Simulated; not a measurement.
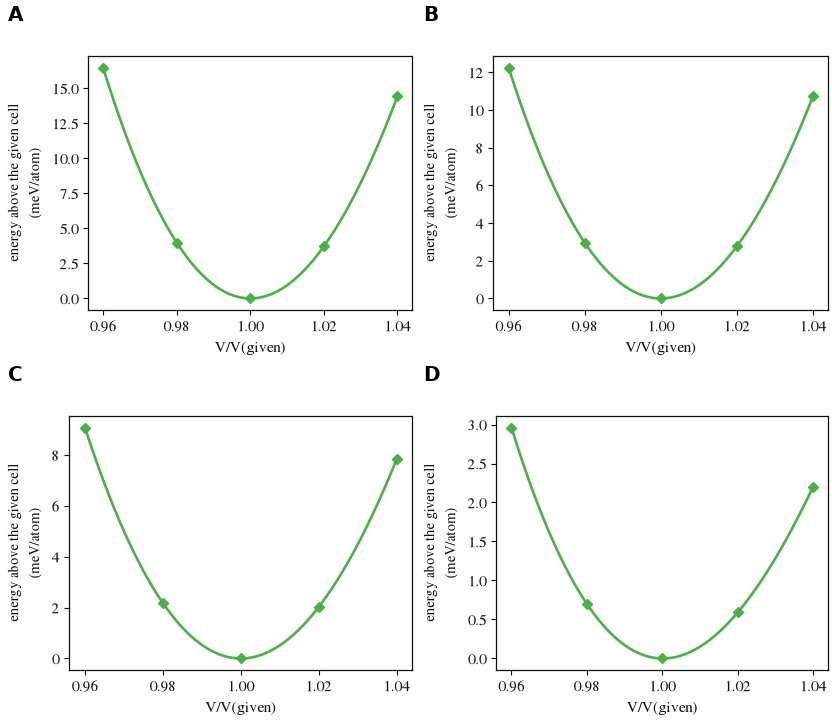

Each panel shows the energy above the given cell against V/V(given) for one of these solids: AlN, Fm-3m (No. 225), 8.2 Å³/atom; GaAs, F-43m (No. 216), 22.5 Å³/atom; Hf₃N₂, R-3m (No. 166), 13.8 Å³/atom; SnF₄, I4/mmm (No. 139), 12.9 Å³/atom.

Computed with an electronic-structure code: plane-wave density functional theory, PAW datasets, Gaussian smearing 0.05 eV: equation of state, the given zero-pressure cell scaled in volume with shape and atoms relaxed (as far as symmetry leaves them free). Level: r2SCAN with D4, no spin polarisation. The state reached is without moments.

Q: Which panel belongs to which solid?

A: A is Hf₃N₂ (energy above the given cell from 0.00 meV/atom to 16.48 meV/atom); B is AlN (energy above the given cell from 0.00 meV/atom to 12.25 meV/atom); C is GaAs (energy above the given cell from 0.00 meV/atom to 9.07 meV/atom); D is SnF₄ (energy above the given cell from 0.00 meV/atom to 2.96 meV/atom).

For Hf₃N₂, limits of the calculation: no spin-orbit coupling, which matters for these elements.

For SnF₄, limits of the calculation: no spin-orbit coupling, which matters for these elements.

Run times: 20 of the runs behind this (inputs of 2 to 5 atoms) took 0.62 to 63 s of wall time each (median 7.5 s), on 4 threads of Arm Neoverse V1 or Arm Neoverse V2. Launch command: `dft run input.yaml --threads 4 --pin off --max-ram 8192MiB --backend cpu --events-out ev --progress --plain --runs-dir out`. The hosts were shared with other jobs. The program was a development build.
